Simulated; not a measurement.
Geometry relaxation, with input and output: Sr2Ti2O5 (part 1 of 3)

- system: Sr2Ti2O5 (Cmmm, 9 atoms in the cell)
- method: DFT r2SCAN, scalar-relativistic, plane waves, PAW

The structure derives from a Materials Project entry. The run did not end well. Figures and captions count atoms from 1; the log counts them from 0 in places.

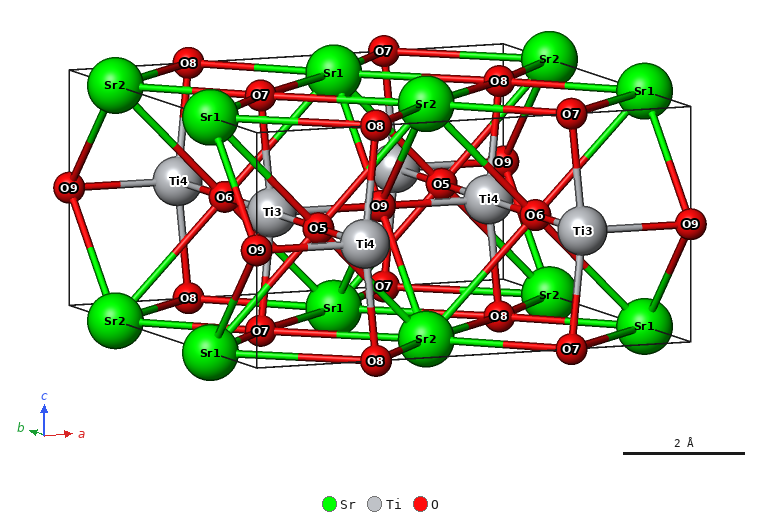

Figure 1. The input geometry (ball-and-stick view of the cell 2 times as large as that of the calculation, set on its symmetry axes, seen slightly off an axis; atoms are numbered from 1 in the order of the input). An atom can appear more than once, as a periodic image.

### What the run reported

| quantity | value |
| --- | --- |
| outcome | stopped at the time limit |
| space group (tolerance 0.01 Å) | Cmmm (65) |
| final cell | a = 5.520 Å, b = 5.520 Å, c = 3.913 Å, α = 90.00°, β = 90.00°, γ = 91.91° |
| hardware | 2 threads of Intel Xeon @ 2.50GHz (Skylake/Cascade Lake), 189 GiB of memory available, shared host |
| wall time | 14 min (CPU time 27 min) |
| peak memory | 1.2 GiB |

The run was cut off by its time limit, so the output is incomplete. The electronic state found may not be the lowest one.

### The input
```yaml
crystal:
  lattice:
    - [3.90773, -3.975337, 0.0]
    - [3.90773, 3.975337, 0.0]
    - [0.0, 0.0, 3.940037]
  atoms:
    - { symbol: Sr, position: [0.753504, 0.246496, 0.0] }
    - { symbol: Sr, position: [0.246496, 0.753504, 0.0] }
    - { symbol: Ti, position: [0.750399, 0.750399, 0.5], spin: 0.2 }
    - { symbol: Ti, position: [0.249601, 0.249601, 0.5], spin: 0.2 }
    - { symbol: O, position: [0.0, 0.5, 0.5] }
    - { symbol: O, position: [0.5, 0.0, 0.5] }
    - { symbol: O, position: [0.725197, 0.725197, 0.0] }
    - { symbol: O, position: [0.274803, 0.274803, 0.0] }
    - { symbol: O, position: [0.0, 0.0, 0.5] }
basis:
  ecutwfc: 500
kpoints:
  mp_grid: { grid: [6, 6, 10] }
hamiltonian:
  xc: r2scan
scf:
  occupations: { method: gaussian, width: 0.1 }
output:
  forces: true
  stress: true
  eigenvalues: true
  populations: true
magnetization:
  spin_polarized: true
relax:
  adjacent_minimum: "off"
  f_tol: 0.005
  max_steps: 80
  cell: { stress_tol: 0.05 }
```

Launch command:
```bash
dft run input.yaml --threads 2 --pin off --max-ram 5120MiB --backend cpu --events-out ev --progress --plain --runs-dir out
```

### Log
```
Engine: dft, x86_64-unknown-linux-gnu
Pseudopotentials: kind: paw
Pseudopotential: Sr, paw, valence charge 10, recommended cutoff 500 eV (meta_gga), Sr.paw
Pseudopotential: Ti, paw, valence charge 12, recommended cutoff 500 eV (meta_gga), Ti.paw
Pseudopotential: O, paw, valence charge 6, recommended cutoff 500 eV (meta_gga), O.paw
Functional definition: r2SCAN
  parameter k0 = 0.174
  parameter k1 = 0.065
  parameter a1 = 4.9479
  exchange = r2scan_x(k0 = k0, k1 = k1, a1 = a1)
  correlation = r2scan_c
Crystal: 9 atoms, lattice volume = 122.413 Å³
Basis set: ecut = 500 eV, 3111 PW (Γ), exchange–correlation on 180×180×120 points (64 copies of the dense FFT grid, shifted against one another)
Bands: 47, of which v1, the nominal top of the filled ones, is band 37 counted from 1 (36 counted from 0)
Symmetry: 8 space group operations
Space group: Cmmm (ITA 65), of the structure as read, at distance tolerance 5.0e-5 Å
Magnetic group: BNS 65.481 (UNI 579), of the structure as read, at distance tolerance 5.0e-5 Å
k-points: 78 of 360
Non-local potential: Sr, projectors of the file, l = 0: 3, l = 1: 2, l = 2: 2
Non-local potential: Ti, projectors of the file, l = 0: 3, l = 1: 2, l = 2: 3, l = 3: 1
Non-local potential: O, projectors of the file, l = 0: 2, l = 1: 2, l = 2: 1
PAW form: soft (Blöchl's): semilocal exchange-correlation on the pseudo side does not see the compensation charge
PAW frozen core: Sr, regenerated for the run's functional (the file was generated under x = pbe(κ = 0.804, μ = 0.2195149727645171), c = pbe(β = 0.06672455060314922))
PAW frozen core: Ti, regenerated for the run's functional (the file was generated under x = pbe(κ = 0.804, μ = 0.2195149727645171), c = pbe(β = 0.06672455060314922))
PAW frozen core: O, regenerated for the run's functional (the file was generated under x = pbe(κ = 0.804, μ = 0.2195149727645171), c = pbe(β = 0.06672455060314922))
PAW one-centre angular grid: Sr, 302 points (default); XC on 160 Gauss nodes
PAW one-centre angular grid: Ti, 590 points (default); XC on 160 Gauss nodes
PAW one-centre angular grid: O, 302 points (default); XC on 160 Gauss nodes
Initial density: superposition of atomic densities (chi_scale 0.1, normalization cell, long waves kept (reshape's long-wave potential 0.04 eV rms))
Starting moments: Σ|m| = 0.4 μB on 2 of 9 sites
Initial wavefunctions: pseudopotential atomic-orbital guess
Functional: x = r2scan, c = r2scan; τ floored in thin density (d = 2e-4 eV/Å³)
SCF iter   1: F=—  HF=-14977.637748 eV  |F-HF|=—  |Δ(HF+E_count)|=         —  Δρ=2.87e-2 (↑2.87e-2 ↓2.62e-2)  dr2=3.70e0  dr2_τ=8.48e-2  dr2_m=1.23e-2  M=0.115 μB ∫|m|=0.243 μB  β_m=0.42  ethr=3.10e-3  ⟨swp⟩=8.5  Hψ=36622  notcnv=0
Mixer restart at iter 1: flushing history
preconditioner: auto → Kerker (q_TF=auto, 2.509 Å⁻¹)  [metal: Δε(μ)=0.004 eV  Ē_g=13.399 eV  σ=0.100 eV  W_gap=0.02  n_scr=34 (ndim 8)  ℏωp=24.7 eV  f_vac=0.000  D(μ)=1.48/eV (n_scr^D=4)]
spin=Collinear: Kerker preconditioning applied to the charge; magnetization (m = ρ↑ − ρ↓) channel mixes plain (no charge-response kernel on spin).
SCF iter   2: F=—  HF=-14977.542613 eV  |F-HF|=—  |Δ(HF+E_count)|=   9.51e-2  Δρ=1.98e-2 (↑1.98e-2 ↓1.89e-2)  dr2=2.01e0  dr2_τ=1.40e-2  dr2_m=3.27e-3  M=0.142 μB ∫|m|=0.248 μB  β_m=0.31  ethr=3.10e-3  ⟨swp⟩=2.3  Hψ=9706  notcnv=1  defer=494  κ⁻¹=1.0e0(r=1)
SCF iter   3: F=—  HF=-14977.152306 eV  |F-HF|=—  |Δ(HF+E_count)|=   3.90e-1  Δρ=8.35e-3 (↑8.35e-3 ↓8.31e-3)  dr2=4.15e-1  dr2_τ=5.87e-3  dr2_m=2.23e-4  M=0.162 μB ∫|m|=0.234 μB  β_m=0.30  ethr=2.72e-3  ⟨swp⟩=3.4  Hψ=12869  notcnv=0  defer=496  κ⁻¹=1.0e-1(r=2)
SCF iter   4: F=—  HF=-14977.199292 eV  |F-HF|=—  |Δ(HF+E_count)|=   4.70e-2  Δρ=5.67e-3 (↑5.67e-3 ↓5.01e-3)  dr2=1.64e-1  dr2_τ=1.49e-3  dr2_m=5.49e-4  M=0.161 μB ∫|m|=0.223 μB  β_m=1.00  ethr=5.61e-4  ⟨swp⟩=2.8  Hψ=12259  notcnv=0  defer=463  κ⁻¹=1.4e-2(r=3)
SCF iter   5: F=—  HF=-14977.221999 eV  |F-HF|=—  |Δ(HF+E_count)|=         —  Δρ=2.46e-3 (↑2.46e-3 ↓1.99e-3)  dr2=2.62e-2  dr2_τ=3.12e-4  dr2_m=8.32e-4  M=0.208 μB ∫|m|=0.262 μB  β_m=0.67  ethr=2.22e-4  ⟨swp⟩=2.0  Hψ=13774  notcnv=0  defer=461
Mixer restart at iter 5: flushing history
SCF iter   6: F=—  HF=-14977.222579 eV  |F-HF|=—  |Δ(HF+E_count)|=   5.80e-4  Δρ=2.11e-3 (↑2.11e-3 ↓1.65e-3)  dr2=1.81e-2  dr2_τ=1.99e-4  dr2_m=9.12e-4  M=0.251 μB ∫|m|=0.308 μB  β_m=1.00  ethr=3.55e-5  ⟨swp⟩=1.2  Hψ=8072  notcnv=0  defer=447  κ⁻¹=1.0e0(r=1)
SCF iter   7: F=—  HF=-14977.225554 eV  |F-HF|=—  |Δ(HF+E_count)|=   2.97e-3  Δρ=9.21e-4 (↑9.21e-4 ↓8.62e-4)  dr2=1.51e-3  dr2_τ=5.39e-5  dr2_m=5.49e-4  M=0.478 μB ∫|m|=0.567 μB  β_m=1.00  ethr=2.45e-5  ⟨swp⟩=2.1  Hψ=12853  notcnv=0  defer=449  κ⁻¹=5.5e-3(r=2)
SCF iter   8: F=—  HF=-14977.226137 eV  |F-HF|=—  |Δ(HF+E_count)|=   5.83e-4  Δρ=7.94e-4 (↑7.94e-4 ↓7.70e-4)  dr2=1.59e-3  dr2_τ=2.82e-5  dr2_m=3.75e-4  M=0.546 μB ∫|m|=0.645 μB  β_m=1.00  ethr=2.05e-6  ⟨swp⟩=2.2  Hψ=10760  notcnv=0  defer=449  κ⁻¹=2.7e-3(r=3)
SCF iter   9: F=—  HF=-14977.226422 eV  |F-HF|=—  |Δ(HF+E_count)|=   2.85e-4  Δρ=7.56e-4 (↑7.56e-4 ↓7.33e-4)  dr2=1.69e-3  dr2_τ=2.36e-5  dr2_m=3.22e-4  M=0.574 μB ∫|m|=0.675 μB  β_m=1.00  ethr=2.05e-6  ⟨swp⟩=1.9  Hψ=7566  notcnv=0  defer=449  κ⁻¹=3.1e-4(r=4)
SCF iter  10: F=—  HF=-14977.226963 eV  |F-HF|=—  |Δ(HF+E_count)|=   5.41e-4  Δρ=7.43e-4 (↑7.43e-4 ↓6.93e-4)  dr2=1.63e-3  dr2_τ=2.16e-5  dr2_m=3.08e-4  M=0.609 μB ∫|m|=0.708 μB  β_m=1.00  ethr=2.05e-6  ⟨swp⟩=2.0  Hψ=7925  notcnv=0  defer=449  κ⁻¹=5.8e-5(r=5)
SCF iter  11: F=—  HF=-14977.228691 eV  |F-HF|=—  |Δ(HF+E_count)|=   1.73e-3  Δρ=6.64e-4 (↑6.64e-4 ↓6.42e-4)  dr2=1.25e-3  dr2_τ=1.94e-5  dr2_m=2.80e-4  M=0.744 μB ∫|m|=0.842 μB  β_m=1.00  ethr=2.05e-6  ⟨swp⟩=2.9  Hψ=13334  notcnv=0  defer=452  κ⁻¹=3.9e-5(r=6)
SCF iter  12: F=—  HF=-14977.230795 eV  |F-HF|=—  |Δ(HF+E_count)|=   2.10e-3  Δρ=7.95e-4 (↑7.88e-4 ↓7.95e-4)  dr2=1.47e-3  dr2_τ=3.16e-5  dr2_m=4.58e-4  M=1.062 μB ∫|m|=1.161 μB  β_m=1.00  ethr=1.69e-6  ⟨swp⟩=3.8  Hψ=16924  notcnv=0  defer=448  κ⁻¹=3.9e-5(r=7)
SCF iter  13: F=—  HF=-14977.229718 eV  |F-HF|=—  |Δ(HF+E_count)|=   1.08e-3  Δρ=7.59e-4 (↑7.27e-4 ↓7.59e-4)  dr2=1.49e-3  dr2_τ=2.92e-5  dr2_m=4.06e-4  M=0.860 μB ∫|m|=0.960 μB  β_m=1.00  ethr=1.69e-6  ⟨swp⟩=3.3  Hψ=14684  notcnv=0  defer=445  κ⁻¹=3.9e-5(r=8)
SCF iter  14: F=—  HF=-14977.231854 eV  |F-HF|=—  |Δ(HF+E_count)|=   2.14e-3  Δρ=7.87e-4 (↑7.70e-4 ↓7.87e-4)  dr2=1.89e-3  dr2_τ=3.12e-5  dr2_m=3.95e-4  M=1.175 μB ∫|m|=1.275 μB  β_m=1.00  ethr=1.69e-6  ⟨swp⟩=3.7  Hψ=16020  notcnv=0  defer=446  κ⁻¹=8.2e-2(r=7)
SCF iter  15: F=—  HF=-14977.256537 eV  |F-HF|=—  |Δ(HF+E_count)|=   2.47e-2  Δρ=2.71e-3 (↑2.71e-3 ↓2.35e-3)  dr2=5.22e-3  dr2_τ=4.28e-4  dr2_m=6.05e-3  M=1.852 μB ∫|m|=1.967 μB  β_m=1.00  ethr=1.69e-6  ⟨swp⟩=4.7  Hψ=21074  notcnv=0  defer=446
Mixer restart at iter 15: flushing history
SCF iter  16: F=—  HF=-14977.257715 eV  |F-HF|=—  |Δ(HF+E_count)|=   1.18e-3  Δρ=8.84e-4 (↑8.84e-4 ↓7.65e-4)  dr2=2.08e-3  dr2_τ=2.58e-5  dr2_m=1.35e-4  M=1.866 μB ∫|m|=1.967 μB  β_m=1.00  ethr=1.69e-6  ⟨swp⟩=2.9  Hψ=14285  notcnv=0  defer=446  κ⁻¹=1.0e0(r=1)
SCF iter  17: F=—  HF=-14977.258436 eV  |F-HF|=—  |Δ(HF+E_count)|=   7.21e-4  Δρ=6.73e-4 (↑6.73e-4 ↓5.52e-4)  dr2=1.24e-3  dr2_τ=1.11e-5  dr2_m=2.39e-5  M=1.871 μB ∫|m|=1.969 μB  β_m=1.00  ethr=1.69e-6  ⟨swp⟩=2.1  Hψ=12075  notcnv=0  defer=446  κ⁻¹=3.0e-2(r=2)
SCF iter  18: F=—  HF=-14977.258856 eV  |F-HF|=—  |Δ(HF+E_count)|=   4.20e-4  Δρ=3.81e-4 (↑3.40e-4 ↓3.81e-4)  dr2=4.04e-4  dr2_τ=3.14e-6  dr2_m=5.84e-6  M=1.882 μB ∫|m|=1.980 μB  β_m=1.00  ethr=1.67e-6  ⟨swp⟩=2.0  Hψ=12533  notcnv=0  defer=446  κ⁻¹=3.6e-3(r=3)
SCF iter  19: F=—  HF=-14977.258994 eV  |F-HF|=—  |Δ(HF+E_count)|=   1.38e-4  Δρ=1.35e-4 (↑1.35e-4 ↓1.24e-4)  dr2=7.37e-5  dr2_τ=7.98e-7  dr2_m=1.95e-6  M=1.892 μB ∫|m|=1.992 μB  β_m=1.00  ethr=5.46e-7  ⟨swp⟩=2.0  Hψ=12542  notcnv=0  defer=446  κ⁻¹=6.6e-4(r=4)
SCF iter  20: F=—  HF=-14977.259041 eV  |F-HF|=—  |Δ(HF+E_count)|=   4.70e-5  Δρ=8.09e-5 (↑8.09e-5 ↓7.77e-5)  dr2=4.07e-5  dr2_τ=3.09e-7  dr2_m=4.20e-7  M=1.892 μB ∫|m|=1.992 μB  β_m=1.00  ethr=9.96e-8  ⟨swp⟩=2.1  Hψ=10772  notcnv=0  defer=446  κ⁻¹=3.3e-4(r=5)
SCF iter  21: F=—  HF=-14977.259060 eV  |F-HF|=—  |Δ(HF+E_count)|=   1.91e-5  Δρ=3.68e-5 (↑3.68e-5 ↓3.42e-5)  dr2=1.16e-5  dr2_τ=5.91e-8  dr2_m=9.07e-8  M=1.892 μB ∫|m|=1.992 μB  β_m=1.00  ethr=5.51e-8  ⟨swp⟩=2.2  Hψ=11364  notcnv=0  defer=446  κ⁻¹=1.4e-4(r=6)
SCF iter  22: F=—  HF=-14977.259055 eV  |F-HF|=—  |Δ(HF+E_count)|=   5.53e-6  Δρ=2.73e-5 (↑2.73e-5 ↓2.46e-5)  dr2=2.96e-6  dr2_τ=3.62e-8  dr2_m=2.37e-8  M=1.892 μB ∫|m|=1.992 μB  β_m=1.00  ethr=1.56e-8  ⟨swp⟩=2.0  Hψ=12377  notcnv=0  defer=446  κ⁻¹=3.9e-5(r=7)
SCF iter  23: F=—  HF=-14977.259058 eV  |F-HF|=—  |Δ(HF+E_count)|=   3.72e-6  Δρ=2.01e-5 (↑2.01e-5 ↓1.24e-5)  dr2=9.93e-7  dr2_τ=1.20e-8  dr2_m=5.52e-8  M=1.892 μB ∫|m|=1.992 μB  β_m=1.00  ethr=4.00e-9  ⟨swp⟩=2.0  Hψ=12424  notcnv=0  defer=446  κ⁻¹=1.2e-5(r=8)
SCF iter  24: F=—  HF=-14977.259059 eV  |F-HF|=—  |Δ(HF+E_count)|=   6.20e-7  Δρ=1.26e-5 (↑1.26e-5 ↓1.05e-5)  dr2=4.60e-7  dr2_τ=3.71e-9  dr2_m=6.72e-9  M=1.891 μB ∫|m|=1.991 μB  β_m=1.00  ethr=1.34e-9  ⟨swp⟩=2.0  Hψ=12530  notcnv=0  defer=446  κ⁻¹=4.5e-5(r=8)
SCF iter  25: F=—  HF=-14977.259059 eV  |F-HF|=—  |Δ(HF+E_count)|=   1.20e-7  Δρ=6.26e-6 (↑5.68e-6 ↓6.26e-6)  dr2=1.33e-7  dr2_τ=9.21e-10  dr2_m=1.58e-9  M=1.891 μB ∫|m|=1.991 μB  β_m=1.00  ethr=6.22e-10  ⟨swp⟩=2.2  Hψ=11575  notcnv=0  defer=446  κ⁻¹=2.6e-5(r=8)
SCF iter  26: F=—  HF=-14977.259059 eV  |F-HF|=—  |Δ(HF+E_count)|=   4.62e-8  Δρ=3.65e-6 (↑3.65e-6 ↓2.56e-6)  dr2=3.55e-8  dr2_τ=6.92e-10  dr2_m=1.63e-9  M=1.891 μB ∫|m|=1.991 μB  β_m=1.00  ethr=1.35e-10  ⟨swp⟩=12.5  Hψ=34706  notcnv=0  κ⁻¹=4.3e-5(r=8)
SCF iter  27: F=-14977.259059 eV  HF=-14977.259059 eV  |F-HF|=5.53e-9  |Δ(HF+E_count)|=  5.28e-10  Δρ=1.73e-6 (↑1.65e-6 ↓1.73e-6)  dr2=8.23e-9  dr2_τ=2.16e-10  dr2_m=8.34e-11  M=1.891 μB ∫|m|=1.991 μB  ethr=4.79e-11  ⟨swp⟩=3.6  Hψ=19813  notcnv=0
at 1 of the mixer's solves, the last at iteration 14, it left a direction of its history that read negative out of its fit and stepped the other way along it
SCF 1 converged in 27 iterations: F = -14977.259059 eV  dr2 = 8.23e-9
  greatest PAW one-centre occupation: 1.001 electrons in one spin orbital (limit 2), on the Ti atom at site 3 (counted from 0), in its partial waves of l = 1
relax step   1: F+E_penalty+E_count = -14977.25905909 eV  Δ(F+E_penalty+E_count) = +0.000e0 eV  max|allowed force component| = 5.982e-1 eV/Å  Δτ_max = 0.0000 Å  P = -3.910 GPa  Ω = 122.413 Å³  (27 SCF iters, dr2 threshold 1.00e-7 eV, accepted)
```
